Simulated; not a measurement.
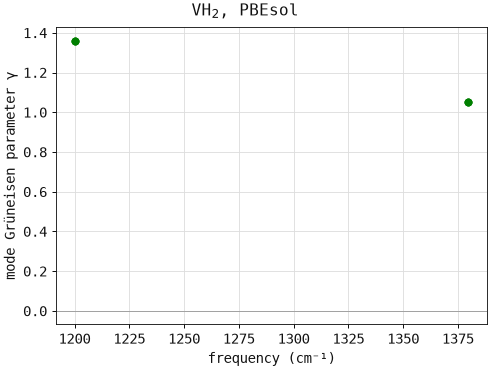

Plotted: mode Grüneisen parameters against frequency for VH₂, space group Fm-3m (No. 225).

The given structure:
```xyz
3
Lattice="0.0000 2.0844 2.0844 2.0844 0.0000 2.0844 2.0844 2.0844 0.0000" Properties=species:S:1:pos:R:3 pbc="T T T"
V     0.0000    0.0000    0.0000
H     1.0422    1.0422    1.0422
H     3.1266    3.1266    3.1266
```

How it was computed, with an electronic-structure code: mode Grüneisen parameters, minus d ln(frequency) over d ln(volume), from cells at 0.98 and 1.02 times the rest volume with shape and atoms relaxed, modes matched by rank; plane waves with PAW datasets, Γ-centred k mesh. Level: PBEsol, no spin polarisation.

- wave cutoff: 420 eV
- k mesh: 18×18×18
- occupations: Fermi–Dirac
- smearing width: 0.15 eV
- phonon method: linear response
- q mesh: 1×1×1

Q: What range do the mode Grüneisen parameters cover, and does any mode soften under pressure?

A: They run from 1.05 to 1.36; none is negative, so every mode shown stiffens under compression.

Limits of the calculation: metal sensitive to the k mesh.

Wall time of the runs: PBEsol single point (2 runs, 3 atoms), 2.4 to 2.7 s each; PBEsol cell relaxation (3 atoms), 13 s; PBEsol phonon run (3 runs), 24 to 31 s each. They ran on one thread of Arm Neoverse V1 or Arm Neoverse V2. This isn't a like-for-like benchmark. The hosts were shared with other jobs. The program was a development build.
